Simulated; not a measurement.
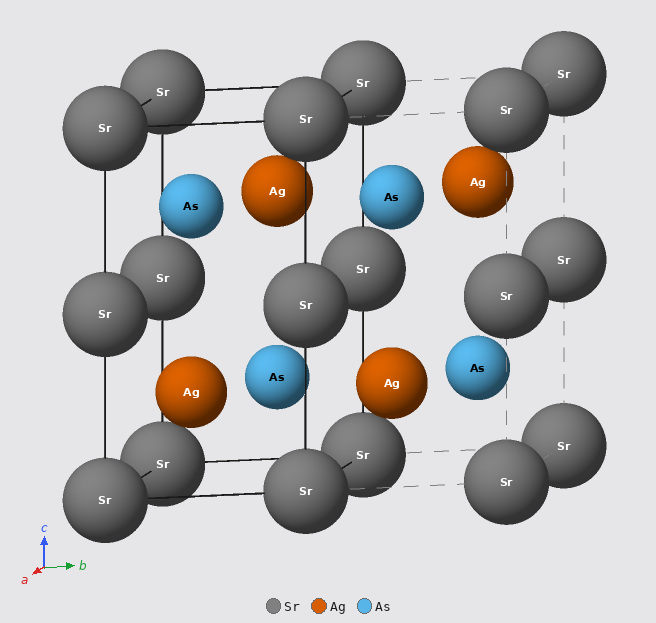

Crystal structure, spheres-only style, seen slightly off an axis. The drawing covers 1×2×1 cells, and the solid lines enclose one conventional unit cell. Cell: a = 4.529 Å, b = 4.529 Å, c = 8.291 Å, α = 90.00°, β = 90.00°, γ = 120.00°.

Describe the crystal.

The material is SrAgAs. The atoms follow space group P6_3/mmc (No. 194); the Bravais lattice is primitive hexagonal. Type of structure: ZrBeSi type. One cell contains 2 Sr, 2 Ag, 2 As, 6 atoms in all. Sr bonds to six Ag and six As (about 3.3 Å to Ag, 3.3 Å to As). Around each Ag lie six Sr and three As (about 3.3 Å to Sr, 2.6 Å to As). Each As atom has six Sr and three Ag (about 3.3 Å to Sr, 2.6 Å to Ag) around it.

It goes back to a structure as deposited in the Crystallography Open Database. Earlier steps of the study may have refined or changed the cell and positions. A calculation with the program used it as input.

Timing: the run behind this (6 atoms in its input) took 3.7 min on 2 threads of Arm Neoverse V1. The host was shared, so the time is rough. The program was a development build.
